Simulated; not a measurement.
## Field-gradient calculation of V₂O₃ (part 1 of 2)

The run: field-gradient calculation of V₂O₃ (C2/c, 10 atoms in the cell). Method and program: DFT, PBE, dispersion d3bjatm, plane waves, PAW, spin-polarised.

The structure derives from an entry of the Crystallography Open Database. Figures and captions count atoms from 1; the log counts them from 0 in places.

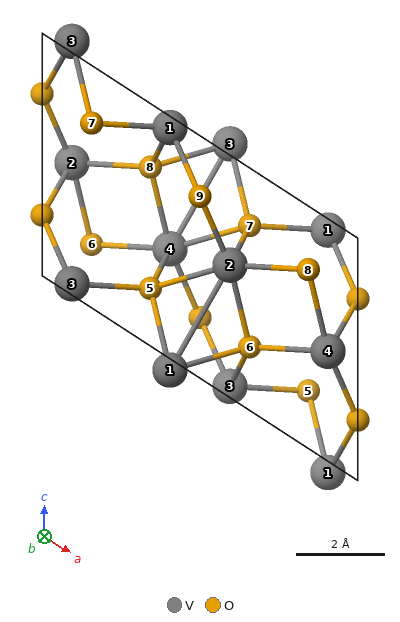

**Figure 1.** The structure (ball-and-stick view of the cell 2 times as large as that of the calculation, set on its symmetry axes, along the b axis; atoms are numbered from 1 in the order of the input).

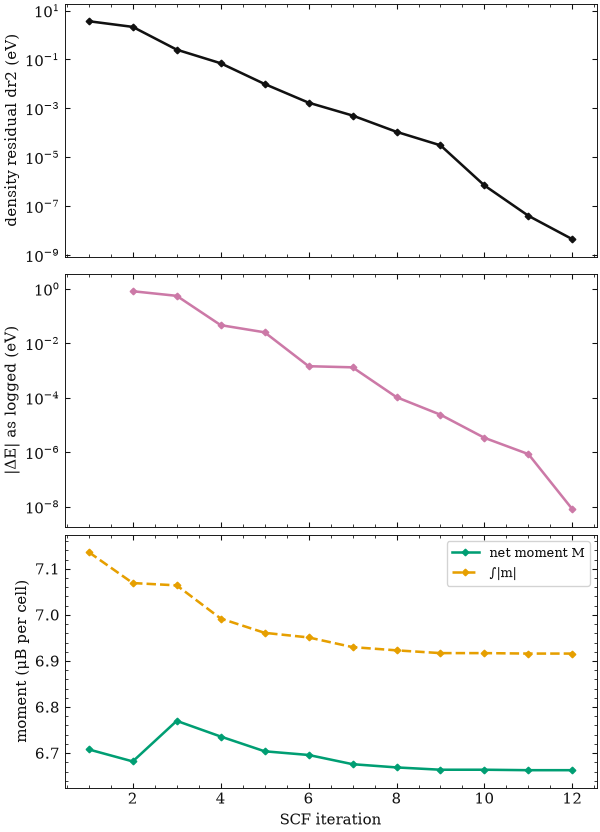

**Figure 2.** Convergence of the self-consistent field: density residual dr2, size of the energy change and magnetic moment against the SCF iteration. The residual falls at every step. The net moment starts and ends at 6.7 μB per cell.

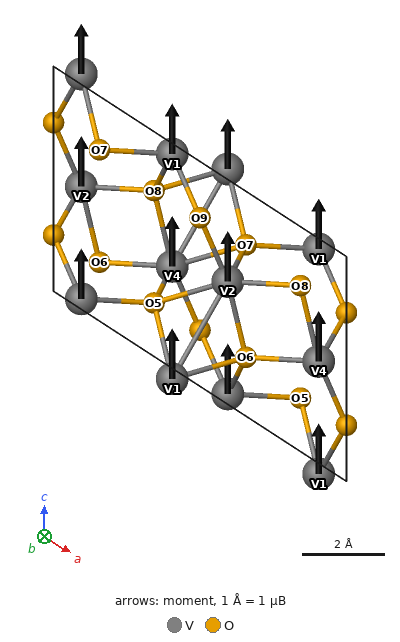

**Figure 3.** Magnetic moments of the sites as black arrows (ball-and-stick view of the cell 2 times as large as that of the calculation, set on its symmetry axes, along the b axis; atoms are numbered from 1 in the order of the input); small moments hardly show. The run is collinear, so the axis drawn is arbitrary. Site moments: all 4 V atoms (1.24 μB). They are counted near the atoms and needn't add up to the moment of the cell.

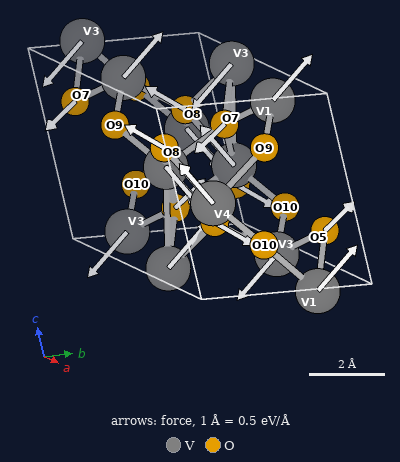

**Figure 4.** Forces on the atoms as white arrows (ball-and-stick view of the cell 2 times as large as that of the calculation, set on its symmetry axes, seen slightly off an axis; atoms are numbered from 1 in the order of the input); the smallest are left out. The largest act on all 4 V atoms (0.83 eV/Å); O5, O6, O7, O8 (0.64 eV/Å). The geometry is not a stationary point of this energy.

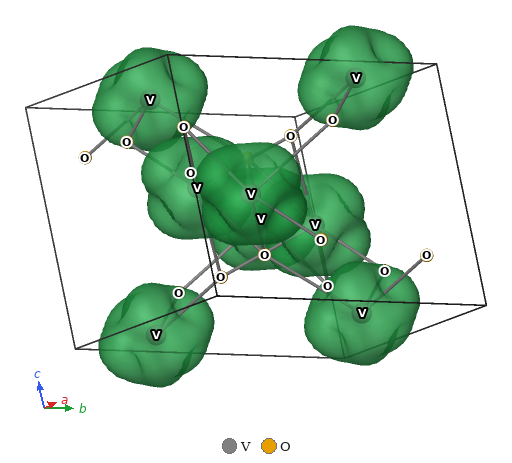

**Figure 5.** Isosurface of the magnetisation density (up minus down) at +0.1 e/Å³ (green), seen at an oblique angle. Sticks mark near contacts. The outline is the cell set on symmetry axes. The cell of the calculation (10 atoms) carries 6.7 μB net. In a PAW calculation such maps are meaningful between the atoms, not at the nuclei.

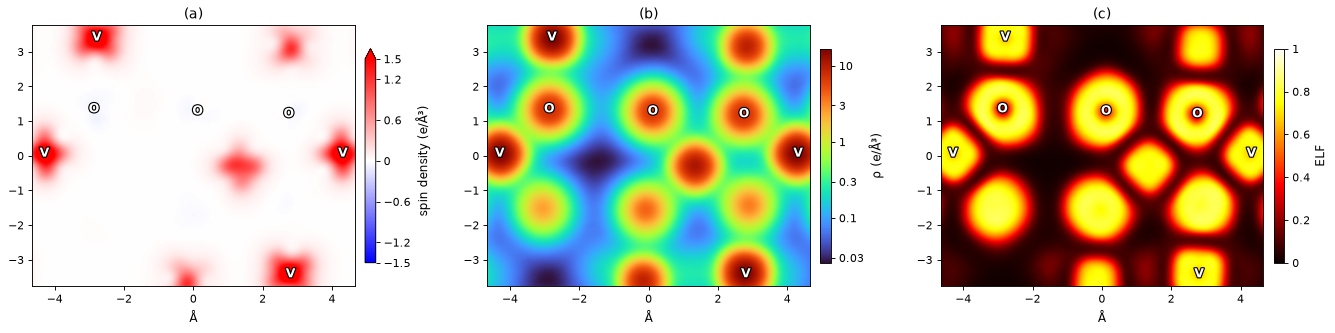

**Figure 6.** (a) magnetisation density (up minus down); (b) valence pseudo-density; (c) electron localisation function on the (011) plane of the conventional cell. The section cuts through V and O sites. V–O (1.92 Å): the density is about 0.71 e/Å³ at the midpoint; the ELF is about 0.20 at the midpoint (a polar contact without a shared pair, in a metal). V–O (2.07 Å): ρ at the midpoint is about 0.5 e/Å³; the ELF is about 0.15 at the midpoint (a polar contact without a shared pair, in a metal). Away from the nuclei the density in this plane falls to 0.03 e/Å³ at its lowest. The strong features right at V lie inside the PAW spheres (semicore, d or f shells) and say nothing about bonding. The cell of the calculation (10 atoms) carries 6.7 μB net.

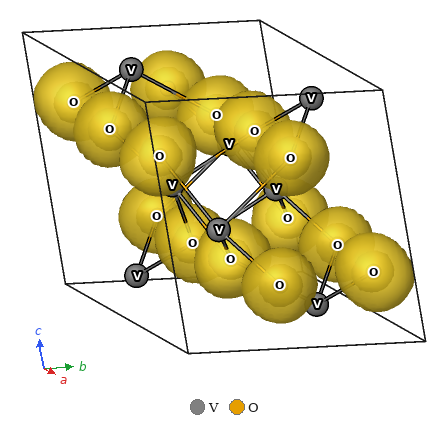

**Figure 7.** Isosurface of the electron localisation function at 0.75 (yellow), seen slightly off an axis. Core shells and regions of very low density are left out. Sticks mark near contacts. The outline is the cell set on symmetry axes. Profiles from the grid: V–O (1.92 Å): the ELF is about 0.20 at the midpoint (a polar contact without a shared pair, in a metal). V–V (2.76 Å): the ELF is about 0.15 at the midpoint; no localised pair between them.

The input that produced these results follows, with the program's output.

**Input**
```yaml
crystal:
  lattice:
    - [4.3048149301, -2.50135, 0.0]
    - [4.3048149301, 2.50135, 0.0]
    - [-3.0175869692, 0.0, 4.6498625351]
  atoms:
    - { symbol: V, position: [0.1641, 0.6461, 0.9534], spin: 2.0 }
    - { symbol: V, position: [0.3539, 0.8359, 0.5466], spin: 2.0 }
    - { symbol: V, position: [0.8359, 0.3539, 0.0466], spin: 2.0 }
    - { symbol: V, position: [0.6461, 0.1641, 0.4534], spin: 2.0 }
    - { symbol: O, position: [0.938, 0.748, 0.238] }
    - { symbol: O, position: [0.252, 0.062, 0.262] }
    - { symbol: O, position: [0.062, 0.252, 0.762] }
    - { symbol: O, position: [0.748, 0.938, 0.738] }
    - { symbol: O, position: [0.433, 0.567, 0.75] }
    - { symbol: O, position: [0.567, 0.433, 0.25] }
magnetization:
  spin_polarized: true
kpoints:
  mp_grid: { grid: [9, 9, 8] }
scf:
  occupations: { method: fermi_dirac, width: 0.025 }
hamiltonian:
  xc: pbe
  pseudopotentials: { kind: paw }
  dispersion: d3bjatm
output:
  forces: true
  stress: true
  populations: true
  efg:
    quadrupole_moments_barn: { V: -0.052, O: -0.02558 }
    contact_densities: true
  write_density: true
  write_potential: true
  elf: true
  volumetric_format: npy
```

Launch command:
```bash
dft run input.yaml --threads 4 --pin off --max-ram 8192MiB --backend cpu --events-out ev --progress --plain --runs-dir out
```

**The program's output**
```
Engine: dft, x86_64-unknown-linux-gnu
Pseudopotentials: kind: paw
Pseudopotential: V, paw, valence charge 13, recommended cutoff 420 eV (normal), V.paw
Pseudopotential: O, paw, valence charge 6, recommended cutoff 420 eV (normal), O.paw
Functional definition: PBE
  parameter kappa = 0.804
  parameter beta = 0.06672455060314922
  exchange = pbe_x(kappa = kappa, mu = beta*pi^2/3)
  correlation = pbe_c(beta = beta)
Crystal: 10 atoms, lattice volume = 100.138 Å³
Basis set: ecut = 420 eV, 1965 PW (Γ), exchange–correlation on 72×72×80 points (8 copies of the dense FFT grid, shifted against one another)
Bands: 58, of which v1, the nominal top of the filled ones, is band 44 counted from 1 (43 counted from 0)
Symmetry: 4 space group operations
Space group: C2/c (ITA 15), of the structure as read, at distance tolerance 4.6e-5 Å
Magnetic group: BNS 15.85 (UNI 92), of the structure as read, at distance tolerance 4.6e-5 Å
k-points: 185 of 648
Non-local potential: V, projectors of the file, l = 0: 3, l = 1: 2, l = 2: 3, l = 3: 1
Non-local potential: O, projectors of the file, l = 0: 2, l = 1: 2, l = 2: 1
PAW form: soft (Blöchl's): semilocal exchange-correlation on the pseudo side does not see the compensation charge
PAW one-centre angular grid: V, 590 points (default); XC on 64 Gauss nodes
PAW one-centre angular grid: O, 110 points (default); XC on 64 Gauss nodes
Initial density: superposition of atomic densities (chi_scale 0.1, normalization cell, long waves kept (reshape's long-wave potential 0.00 eV rms))
Starting moments: Σ|m| = 8 μB on 4 of 10 sites
Initial wavefunctions: pseudopotential atomic-orbital guess
Functional: x = pbe(κ = 0.804, μ = 0.2195149727645171), c = pbe(β = 0.06672455060314922)
SCF iter   1: F=—  HF=-15062.839872 eV  |F-HF|=—  |Δ(HF+E_count)|=         —  Δρ=3.91e-2 (↑3.91e-2 ↓3.62e-2)  dr2=3.65e0  dr2_m=3.45e-1  M=6.708 μB ∫|m|=7.136 μB  β_m=0.30  ethr=3.10e-3  ⟨swp⟩=5.9  Hψ=67621  notcnv=0  defer=6
Mixer restart at iter 1: flushing history
preconditioner: auto → Kerker (q_TF=auto, 2.670 Å⁻¹)  [metal: Δε(μ)=0.001 eV  Ē_g=9.863 eV  σ=0.025 eV  W_gap=0.01  n_scr=30 (ndim 8)  ℏωp=27.8 eV  f_vac=0.000  D(μ)=9.30/eV (n_scr^D=120)]
spin=Collinear: Kerker preconditioning applied to the charge; magnetization (m = ρ↑ − ρ↓) channel mixes plain (no charge-response kernel on spin).
SCF iter   2: F=—  HF=-15063.656486 eV  |F-HF|=—  |Δ(HF+E_count)|=   8.17e-1  Δρ=2.79e-2 (↑2.79e-2 ↓2.71e-2)  dr2=2.14e0  dr2_m=1.99e-1  M=6.682 μB ∫|m|=7.069 μB  β_m=0.65  ethr=3.10e-3  ⟨swp⟩=2.0  Hψ=28182  notcnv=0  defer=1429
SCF iter   3: F=—  HF=-15064.209835 eV  |F-HF|=—  |Δ(HF+E_count)|=   5.53e-1  Δρ=6.53e-3 (↑6.53e-3 ↓5.69e-3)  dr2=2.51e-1  dr2_m=2.89e-3  M=6.770 μB ∫|m|=7.064 μB  β_m=0.75  ethr=2.43e-3  ⟨swp⟩=2.7  Hψ=37599  notcnv=0  defer=1429
SCF iter   4: F=—  HF=-15064.163439 eV  |F-HF|=—  |Δ(HF+E_count)|=   4.64e-2  Δρ=5.18e-3 (↑5.18e-3 ↓3.41e-3)  dr2=6.99e-2  dr2_m=1.62e-3  M=6.736 μB ∫|m|=6.992 μB  β_m=0.83  ethr=2.86e-4  ⟨swp⟩=2.8  Hψ=40959  notcnv=0  defer=1429
SCF iter   5: F=—  HF=-15064.188712 eV  |F-HF|=—  |Δ(HF+E_count)|=   2.53e-2  Δρ=1.92e-3 (↑1.92e-3 ↓1.73e-3)  dr2=9.91e-3  dr2_m=6.51e-4  M=6.704 μB ∫|m|=6.961 μB  β_m=0.83  ethr=7.94e-5  ⟨swp⟩=2.0  Hψ=35503  notcnv=0  defer=1429
SCF iter   6: F=—  HF=-15064.190148 eV  |F-HF|=—  |Δ(HF+E_count)|=   1.44e-3  Δρ=6.40e-4 (↑6.12e-4 ↓6.40e-4)  dr2=1.71e-3  dr2_m=4.55e-5  M=6.696 μB ∫|m|=6.951 μB  β_m=0.91  ethr=1.13e-5  ⟨swp⟩=2.0  Hψ=32068  notcnv=0  defer=1429
SCF iter   7: F=—  HF=-15064.191462 eV  |F-HF|=—  |Δ(HF+E_count)|=   1.31e-3  Δρ=4.24e-4 (↑4.16e-4 ↓4.24e-4)  dr2=5.10e-4  dr2_m=3.31e-5  M=6.676 μB ∫|m|=6.930 μB  β_m=0.92  ethr=1.95e-6  ⟨swp⟩=2.0  Hψ=35384  notcnv=0  defer=1429
SCF iter   8: F=—  HF=-15064.191567 eV  |F-HF|=—  |Δ(HF+E_count)|=   1.05e-4  Δρ=2.09e-4 (↑1.93e-4 ↓2.09e-4)  dr2=1.10e-4  dr2_m=7.67e-6  M=6.669 μB ∫|m|=6.923 μB  β_m=0.89  ethr=5.80e-7  ⟨swp⟩=2.0  Hψ=31665  notcnv=0  defer=1429
SCF iter   9: F=—  HF=-15064.191591 eV  |F-HF|=—  |Δ(HF+E_count)|=   2.38e-5  Δρ=1.67e-4 (↑1.67e-4 ↓6.08e-5)  dr2=3.09e-5  dr2_m=5.63e-6  M=6.664 μB ∫|m|=6.917 μB  β_m=0.95  ethr=1.25e-7  ⟨swp⟩=2.0  Hψ=31853  notcnv=0  defer=1429
SCF iter  10: F=—  HF=-15064.191594 eV  |F-HF|=—  |Δ(HF+E_count)|=   3.37e-6  Δρ=2.69e-5 (↑2.69e-5 ↓1.68e-5)  dr2=7.07e-7  dr2_m=2.83e-7  M=6.664 μB ∫|m|=6.917 μB  β_m=0.97  ethr=3.51e-8  ⟨swp⟩=2.2  Hψ=31472  notcnv=0  defer=1429
SCF iter  11: F=—  HF=-15064.191595 eV  |F-HF|=—  |Δ(HF+E_count)|=   8.50e-7  Δρ=8.47e-6 (↑8.47e-6 ↓4.81e-6)  dr2=4.07e-8  dr2_m=3.28e-8  M=6.663 μB ∫|m|=6.916 μB  β_m=0.97  ethr=8.03e-10  ⟨swp⟩=2.1  Hψ=34050  notcnv=0  defer=1429
SCF iter  12: F=-15064.191595 eV  HF=-15064.191595 eV  |F-HF|=2.09e-10  |Δ(HF+E_count)|=   8.04e-9  Δρ=1.41e-6 (↑1.27e-6 ↓1.41e-6)  dr2=4.49e-9  dr2_m=2.58e-10  M=6.663 μB ∫|m|=6.916 μB  ethr=4.63e-11  ⟨swp⟩=11.3  Hψ=125854  notcnv=0
SCF 1 converged in 12 iterations: F = -15064.191595 eV  dr2 = 4.49e-9
  greatest PAW one-centre occupation: 1.000 electrons in one spin orbital (limit 2), on the V atom at site 3 (counted from 0), in its partial waves of l = 0
WARN: an SCF from antiferromagnetic starting moments (-2.00, -2.00, 2.00, 2.00, 0.00, 0.00, 0.00, 0.00, 0.00, 0.00 Bohr magnetons, atom by atom) was not made, by what the run has read of turns of its moments that order reads lower: the deck asks for what bars it, or types moments that do (magnetization.spin_polarized, in the input reference, names some of the keys), or the run goes by scf.lower_state_search: light, the default, which as a rule tries one only behind a close that has lost an order of both signs, or on which an open d or half-filled 4f shell of a PAW file has lost a moment that was set nearer to Hund's than to what is left; or, under a Hubbard U, one that names an f shell that the input leaves bare beside given moments, or a larger moment for a shell of low spin that is given one. standard, with a start from the atoms, tries one behind each close (in a relaxation, ahead of its steps or at their end). To set out from that order, type those moments (crystal.atoms[].spin; where shells were raised to Hund's moment, beside crystal.symmetry.detect: false) under scf.lower_state_search: light. The bands of the close that named these starting moments, or of the one ahead of a search that led to it (under cold or Methfessel-Paxton smearing those of the Gaussian ahead of it) read a cost of -373.65 meV for the turn to them, carried on from a small turn (-373.65 by the pairs of d shells alone)
SCF converged after 12 iterations
Magnetization: 6.6630 μB (47.3315 up, 40.6685 down)
Absolute magnetization: 6.9177 μB (∫|ρ↑−ρ↓|, with the PAW one-centre terms)
Spin contamination: 0.0518 ħ² per cell (⟨S²⟩ above its minimum at these occupations)
Per-site moments (μB) at R_I (Å): [(1.240220554936358, 0.7934058575153248), (1.240220554936357, 0.7934058575153251), (1.2402205549363583, 0.793405857515325), (1.2402205549363565, 0.7934058575153248), (-0.004858711413581742, 0.7992730103359766), (-0.004858711413581834, 0.7992730103359766), (-0.004858711413581675, 0.7992730103359766), (-0.0048587114135820375, 0.7992730103359762), (-0.02555317724787708, 0.7934058575153248), (-0.02555317724787696, 0.7934058575153248)]
Free energy (F): -15064.191595 eV
Harris-Foulkes:  -15064.191595 eV  (|F-HF|=2.09e-10)
Internal energy: -15064.174379 eV  (E = F + TS)
E sigma→0 (E₀):  -15064.182987 eV
Entropy (-TS):   -0.017216 eV (-1.722 meV/atom)
Fermi energy:    13.216170 eV
```

Cost: the run behind this (10 atoms in its input) needed 47 s on 4 threads of Intel Xeon Platinum 8488C (Sapphire Rapids), with a peak memory of 1.7 GiB. The host was shared with other jobs. The program was a development build.
